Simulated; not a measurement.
# Ag₂CO₃: what the fields show

```
Ag C O
1.0
     3.10720    0.00000    0.05710
     0.00000    9.59357    0.00000
    -0.24204    0.00000    4.85790
Ag C O
4 2 6
Direct
  0.23415 0.57298 0.19958
  0.76585 0.07298 0.80042
  0.76585 0.42702 0.80042
  0.23415 0.92702 0.19958
  0.77782 0.75000 0.71665
  0.22218 0.25000 0.28335
  0.30450 0.13422 0.40573
  0.69550 0.63422 0.59427
  0.94177 0.75000 0.96520
  0.05823 0.25000 0.03480
  0.30450 0.36578 0.40573
  0.69550 0.86578 0.59427
```

Space group P2₁/m; a structure from a database of computed crystals, not necessarily the ambient phase; started from the database structure prototype, which need not be the ambient phase.

The calculation used DFT, r2SCAN+rVV10, plane waves, PAW.

Core electrons are frozen (PAW), and the valence fields are smoothed inside the atomic spheres.

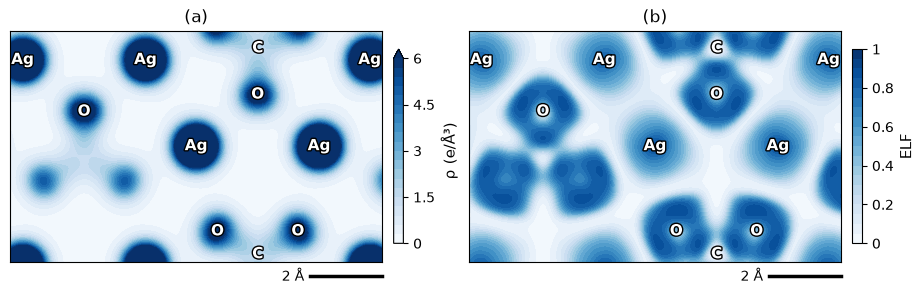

Figure 1. (a) valence pseudo-density; (b) electron localisation function on the (101̄) plane of the conventional cell.

Interpret the plot.

Answer. Atoms in the plane: Ag, C and O.
Atoms just off the plane (C, 0.3 Å away and O, 0.4 Å away) can leave unmarked features too.
C–O (1.28 Å): the density is about 2.9 e/Å³ at the midpoint; the ELF peaks at about 0.85 between the atoms (inside overlapping PAW spheres, so only a guide) (a short, strongly polar bond).
Ag–O (2.22 Å): ρ is about 0.45 e/Å³ halfway; the ELF peaks at about 0.85 in the valence shell of O, 0.6 Å from its nucleus, and drops to about 0.10 between the two atoms: no localised pair shows between them.
Ag–O (2.43 Å): ρ is about 0.28 e/Å³ halfway; the ELF is about 0.05 at the midpoint: no shared electron pair shows on this line.
Between the atoms the lowest density in this plane is 0.04 e/Å³.
The features right at Ag lie inside the PAW spheres, where the map follows smoothed inner orbitals and isn't to be read closely.

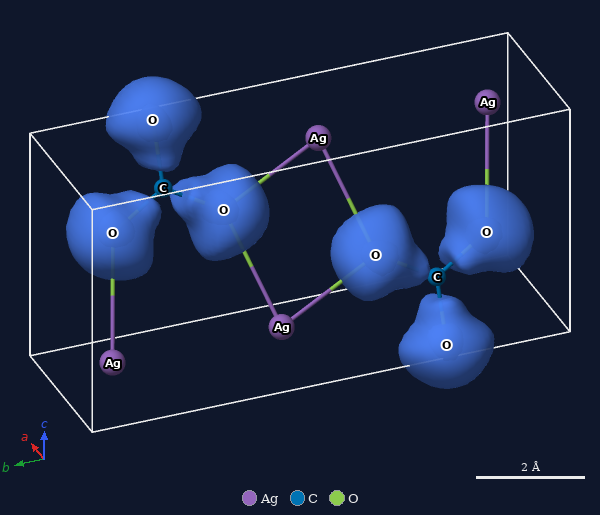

Figure 2. Isosurface of the electron localisation function at 0.65 (blue), seen at an oblique angle. Core shells and regions of very low density are left out. Sticks mark near contacts.

Where are the electrons localised?

Answer. The ELF exceeds this value in six regions on O in which the atom's valence shell and bonds are merged, counted in one cell of 12 atoms. Any copies at cell faces, edges or corners count once.

Does the calculation make it a metal, or give it a gap?

Answer. It is gapped, with a Kohn–Sham gap of 0.81 eV on the k-point mesh (the band edges may lie off the mesh, which would make the gap smaller).

Run time: the r2SCAN+rVV10 single point behind this (12 atoms in its input) took 39 s of wall time on 4 threads of Arm Neoverse V2, with a peak memory of 1.4 GiB. Launch command: `dft run input.yaml --threads 4 --pin off --max-ram 4608MiB --backend cpu --events-out ev --progress --plain --runs-dir out`. The host was shared, so the time is rough. The program was a development build.
